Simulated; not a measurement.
## Geometry relaxation of ZrPbO3 (part 3 of 3)

Continued. System: ZrPbO3 (5 atoms in the cell). Method: DFT r2SCAN, scalar-relativistic, plane waves, PAW, no spin polarisation; cutoff 500 eV, 6×6×6 k-mesh, Gaussian smearing of 0.05 eV. The structure derives from a Materials Project entry. It belongs to a series of runs on one base structure; here: all atoms moved at random, sigma 0.1 A a component, cell strained at random, sigma 0.03; relaxed back.

## Output, continued
```
  k-point 0: bands = ["-39.9701", "-17.4127", "-17.4126", "-17.3932", "-9.1911", "-8.6142", "-8.6136", "-6.8563", "-6.8562", "-6.7742", "-6.6087", "-6.6086", "3.0222", "6.1994", "6.2423", "6.2425", "7.4801", "7.4804", "7.6186", "7.8219", "8.0104", "8.0110", "13.2636", "13.2645", "13.7081", "15.3976", "15.3986"]
  k-point 1: bands = ["-39.9693", "-17.4775", "-17.4113", "-17.3945", "-9.0916", "-8.6146", "-8.4798", "-6.8598", "-6.8504", "-6.7722", "-6.6029", "-6.5989", "2.7684", "6.0808", "6.2263", "6.2346", "7.3663", "7.4231", "7.5954", "7.6600", "7.9628", "8.0615", "13.2927", "13.6662", "13.7610", "14.6969", "15.5652"]
  k-point 2: bands = ["-39.9676", "-17.6068", "-17.4085", "-17.3919", "-8.9640", "-8.6167", "-8.1332", "-6.8647", "-6.8375", "-6.7659", "-6.5934", "-6.5720", "2.3533", "5.4240", "6.1121", "6.1900", "7.1575", "7.1669", "7.4704", "7.7032", "8.0994", "8.4177", "13.1974", "13.4741", "14.2540", "14.3962", "15.9317"]
  k-point 111: bands = ["-39.9601", "-17.6547", "-17.6546", "-17.6400", "-7.9974", "-7.9971", "-7.9855", "-6.7896", "-6.7896", "-6.6157", "-6.3462", "-6.3461", "2.2740", "4.4827", "4.4832", "5.0431", "5.0438", "5.0546", "6.0663", "8.5022", "8.5023", "8.7440", "15.3820", "15.5073", "15.5075", "16.0053", "16.0055"]
--- Relaxed structure (8 steps of the walk, 8 accepted, 2 SCFs on fresh bases) ---
  F+E_penalty+E_count = -17827.39004483 eV   max|allowed force component| = 5.803e-4 eV/Å   (the final SCF, on the basis selected at the relaxed cell)
  cell:  # Å, volume = 73.6941 Å³
    - [4.192680193429222, -0.01985797818914192, -0.021046675941719273]
    - [-0.021280916689534073, 4.192759784055196, 0.021787302084296994]
    - [-0.019941450991311255, 0.019263913054051313, 4.192492813482864]
  atoms:
    - { symbol: Zr, position: [-0.010803068705563622, 0.01081152615688548, 0.010779600699543965] }
    - { symbol: Pb, position: [0.43572850158930654, 0.5642868087279608, 0.5642377900802826] }
    - { symbol: O, position: [0.5076337546114783, -0.03372866184442922, -0.03369549943810636] }
    - { symbol: O, position: [0.03372079806062606, -0.033731755911019484, 0.49237400707274387] }
    - { symbol: O, position: [0.03372001444415251, 0.4923620827706024, -0.03369589841446423] }
```

## Trajectory as extended XYZ (Å, eV, eV/Å), 10 frames, from step=1 to step=10
```
5
Lattice="4.1904 0.0804 0.2063 0.0804 4.3606 -0.0912 0.2063 -0.0912 3.9846" Properties=species:S:1:pos:R:3:forces:R:3 step=1 energy=-17826.26519 pressure_GPa=4.26
Zr   -0.1992    0.0116    0.0498    3.7908  -0.0384  -1.4510
Pb    2.2530    2.2664    2.0358   -0.7119   0.0253   0.1740
O     2.1608    0.2009    0.0930   -3.1148  -0.3075  -0.0881
O     0.1919   -0.2124    1.9484    0.2892  -0.5689   1.4776
O     0.0707    2.0835   -0.0272   -0.2532   0.8895  -0.1126
5
Lattice="4.1895 0.0353 0.0777 0.0342 4.2870 -0.0209 0.0806 -0.0240 4.0456" Properties=species:S:1:pos:R:3:forces:R:3 step=2 energy=-17826.95768 pressure_GPa=0.41
Zr   -0.0974    0.0473    0.0249    1.4609  -0.0139  -0.5499
Pb    2.0157    2.2245    2.0646   -0.5331   0.3036   0.0602
O     2.1750    0.1086    0.0230   -1.7032  -0.1767  -0.1046
O     0.1842   -0.2203    1.9969    0.3451   0.0162   0.7237
O     0.0268    2.1381   -0.0070    0.4307  -0.1291  -0.1293
5
Lattice="4.1605 0.0043 -0.0019 0.0036 4.1964 0.0043 0.0018 0.0017 4.0850" Properties=species:S:1:pos:R:3:forces:R:3 step=3 energy=-17827.22773 pressure_GPa=3.91
Zr   -0.0351    0.0255    0.0082   -0.1816   0.3270  -0.0478
Pb    1.7860    2.2874    2.0811    0.1299  -0.0833   0.0713
O     2.1313    0.0206   -0.0245   -0.3250  -0.3969  -0.0333
O     0.1983   -0.2155    2.0382   -0.0881   0.2867   0.0406
O     0.0853    2.0844   -0.0157    0.4653  -0.1337  -0.0309
5
Lattice="4.2163 -0.0623 -0.0122 -0.0650 4.2182 0.0087 -0.0069 0.0035 4.1466" Properties=species:S:1:pos:R:3:forces:R:3 step=4 energy=-17827.35632 pressure_GPa=-0.68
Zr   -0.0605    0.0516    0.0135   -0.0384   0.1130   0.0034
Pb    1.7412    2.3865    2.1682    0.0221   0.0054   0.1209
O     2.1446   -0.2038   -0.0629    0.1801   0.0931  -0.0199
O     0.1579   -0.1539    2.0667   -0.0255   0.0280  -0.0669
O     0.1612    2.0790   -0.0424   -0.1384  -0.2396  -0.0376
5
Lattice="4.2043 -0.0203 -0.0190 -0.0217 4.2031 0.0197 -0.0159 0.0164 4.1633" Properties=species:S:1:pos:R:3:forces:R:3 step=5 energy=-17827.38713 pressure_GPa=0.29
Zr   -0.0525    0.0508    0.0354    0.0036   0.0065  -0.0018
Pb    1.8008    2.3789    2.3366    0.0273  -0.0221  -0.0071
O     2.1379   -0.1571   -0.1390   -0.0143   0.0058  -0.0094
O     0.1433   -0.1403    2.0512   -0.0087   0.0066   0.0227
O     0.1371    2.0669   -0.1203   -0.0080   0.0033  -0.0052
5
Lattice="4.1948 -0.0213 -0.0188 -0.0228 4.1955 0.0198 -0.0173 0.0172 4.1869" Properties=species:S:1:pos:R:3:forces:R:3 step=6 energy=-17827.38861 pressure_GPa=-0.04
Zr   -0.0469    0.0471    0.0440    0.0007  -0.0020  -0.0024
Pb    1.8040    2.3691    2.3609   -0.0016   0.0026   0.0043
O     2.1310   -0.1536   -0.1490    0.0011   0.0001  -0.0007
O     0.1352   -0.1354    2.0614   -0.0003   0.0005  -0.0006
O     0.1314    2.0642   -0.1295    0.0000  -0.0012  -0.0008
5
Lattice="4.1924 -0.0198 -0.0195 -0.0212 4.1934 0.0209 -0.0183 0.0184 4.1905" Properties=species:S:1:pos:R:3:forces:R:3 step=7 energy=-17827.38867 pressure_GPa=0.00
Zr   -0.0460    0.0463    0.0452   -0.0001  -0.0004   0.0001
Pb    1.8046    2.3685    2.3662    0.0003  -0.0003   0.0001
O     2.1294   -0.1525   -0.1512   -0.0001   0.0001  -0.0002
O     0.1333   -0.1336    2.0624   -0.0001   0.0001   0.0001
O     0.1315    2.0634   -0.1308   -0.0002   0.0005  -0.0002
5
Lattice="4.1924 -0.0198 -0.0195 -0.0212 4.1934 0.0209 -0.0183 0.0184 4.1905" Properties=species:S:1:pos:R:3:forces:R:3 step=8 energy=-17827.39003 pressure_GPa=0.05
Zr   -0.0460    0.0463    0.0452   -0.0001   0.0001   0.0001
Pb    1.8046    2.3685    2.3662    0.0004  -0.0003   0.0002
O     2.1294   -0.1525   -0.1512    0.0000   0.0001  -0.0001
O     0.1333   -0.1336    2.0624   -0.0002   0.0001   0.0000
O     0.1315    2.0634   -0.1308   -0.0001   0.0000  -0.0002
5
Lattice="4.1927 -0.0199 -0.0210 -0.0213 4.1928 0.0218 -0.0199 0.0193 4.1925" Properties=species:S:1:pos:R:3:forces:R:3 step=9 energy=-17827.39003 pressure_GPa=0.00
Zr   -0.0457    0.0458    0.0457    0.0005  -0.0006  -0.0003
Pb    1.8036    2.3681    2.3687   -0.0003   0.0003   0.0003
O     2.1297   -0.1521   -0.1527    0.0000   0.0001   0.0000
O     0.1323   -0.1326    2.0628   -0.0001   0.0001   0.0000
O     0.1316    2.0630   -0.1313   -0.0002   0.0001   0.0000
5
Lattice="4.1927 -0.0199 -0.0210 -0.0213 4.1928 0.0218 -0.0199 0.0193 4.1925" Properties=species:S:1:pos:R:3:forces:R:3 step=10 energy=-17827.39005 pressure_GPa=0.00
Zr   -0.0457    0.0458    0.0457    0.0006  -0.0006  -0.0003
Pb    1.8036    2.3681    2.3687   -0.0003   0.0003   0.0003
O     2.1297   -0.1521   -0.1527    0.0000   0.0001   0.0000
O     0.1323   -0.1326    2.0628   -0.0001   0.0001   0.0000
O     0.1316    2.0630   -0.1313   -0.0001   0.0001   0.0000
```

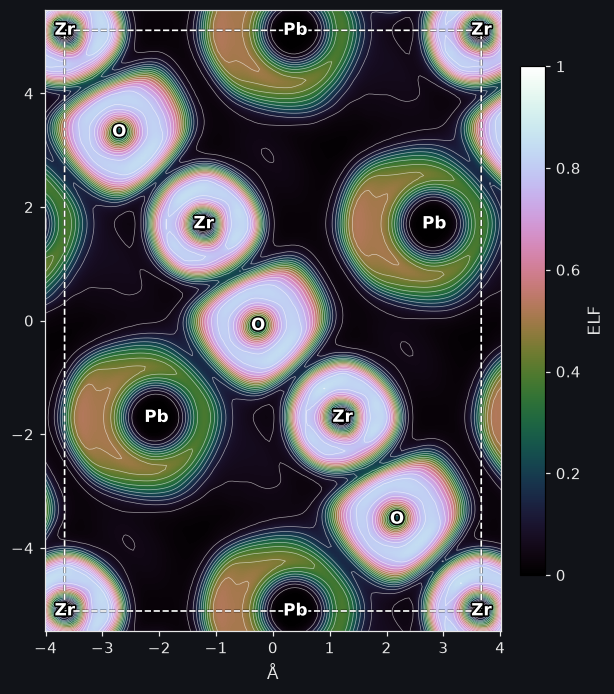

Electron localisation function on the (110) plane of the conventional cell. Zr–O (2.03 Å): the ELF peaks at about 0.85 in the valence shell of O, 0.6 Å from its nucleus, and drops to about 0.20 between the two atoms. Pb–O (2.41 Å): the ELF is about 0.15 at the midpoint. Zr–O (2.19 Å): the ELF peaks at about 0.85 in the valence shell of O, 0.6 Å from its nucleus, and drops to about 0.15 between the two atoms. The strong features right at Zr lie inside the PAW spheres (semicore, d or f shells) and say nothing about bonding. The fields are those of the smooth PAW valence density.

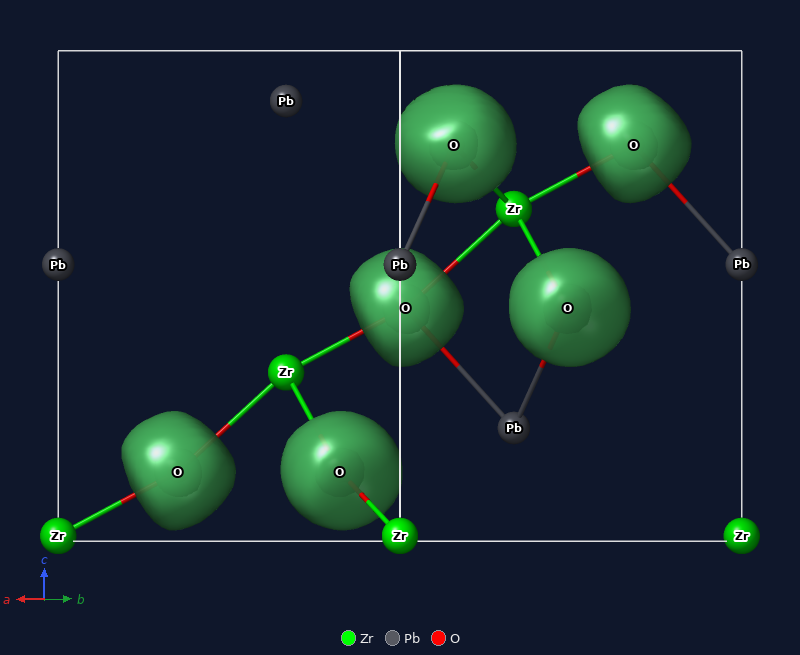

Isosurface of the ELF at 0.7 (green), seen along [110]. Only the valence region is drawn (cores and ρ < 0.01 e/Å³ removed). Sticks mark near contacts. The outline is the cell set on symmetry axes. Values along some short contacts: Zr–O (2.03 Å): the ELF peaks at about 0.85 in the valence shell of O, 0.6 Å from its nucleus, and drops to about 0.20 between the two atoms. Pb–O (2.41 Å): the ELF is about 0.15 at the midpoint.

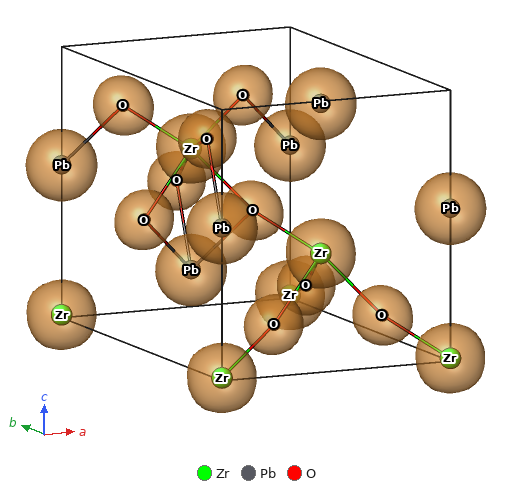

Isosurface of the valence pseudo-density at 1 e/Å³ (orange), seen at an oblique angle. Sticks mark near contacts. The outline is the cell set on symmetry axes. At this value the density breaks into separate islands; it holds about 65 % of the electrons treated as valence (semicore included). It is pinched off along the Zr–O (2.03 Å), Pb–O (2.41 Å) and Zr–O (2.19 Å) contacts. On the grid the lowest density along these lines, outside the cores, is 0.76 e/Å³ (Zr–O, 2.03 Å), 0.36 e/Å³ (Pb–O, 2.41 Å) and 0.52 e/Å³ (Zr–O, 2.19 Å).

The run was set up as follows.

## Input
```yaml
crystal:
  lattice:
    - [4.190438124, 0.0804358121, 0.2063144155]
    - [0.0804358121, 4.3606430223, -0.0911605165]
    - [0.2063144155, -0.0911605165, 3.9846116772]
  atoms:
    - { symbol: Zr, position: [-0.0483609761, 0.0038571502, 0.0150942869] }
    - { symbol: Pb, position: [0.503197159, 0.5208346449, 0.4967708909] }
    - { symbol: O, position: [0.515066833, 0.0365065889, -0.0025026749] }
    - { symbol: O, position: [0.022578398, -0.0389376345, 0.4869298742] }
    - { symbol: O, position: [0.0075185861, 0.4777392504, 0.0037076229] }
basis:
  ecutwfc: 500
kpoints:
  mp_grid: { grid: [6, 6, 6] }
hamiltonian:
  xc: r2scan
scf:
  occupations: { method: gaussian, width: 0.05 }
output:
  forces: true
  stress: true
  eigenvalues: true
  write_density: true
  write_potential: true
  elf: true
  volumetric_format: npy
relax:
  adjacent_minimum: "off"
  f_tol: 0.01
  max_steps: 80
  cell: { stress_tol: 0.1 }
```

Launched with:
```bash
dft run input.yaml --threads 1 --pin off --max-ram 2560MiB --backend cpu --events-out ev --progress --plain --runs-dir out
```

## Summary

| quantity | value |
| --- | --- |
| outcome | converged |
| space group (tolerance 0.01 Å) | P1 (1) → R3m (160) |
| electrons treated | 44 |
| free energy | −17827.3900 eV |
| Fermi energy | 10.694 eV |
| gap on the k-point mesh | 3.58 eV |
| pressure | 0.00 GPa |
| final volume | 73.69 Å³ |
| largest force (length of the vector) at the end | 0.001 eV/Å |
| final cell | a = 4.193 Å, b = 4.193 Å, c = 4.193 Å, α = 89.44°, β = 90.56°, γ = 90.56° |
| hardware | 1 thread of Intel Xeon (Granite Rapids), 32 GiB of memory available, shared host |
| wall time | 4.1 min |
| peak memory | 0.67 GiB |

## Notes

Spin–orbit coupling is left out, which matters for Pb.
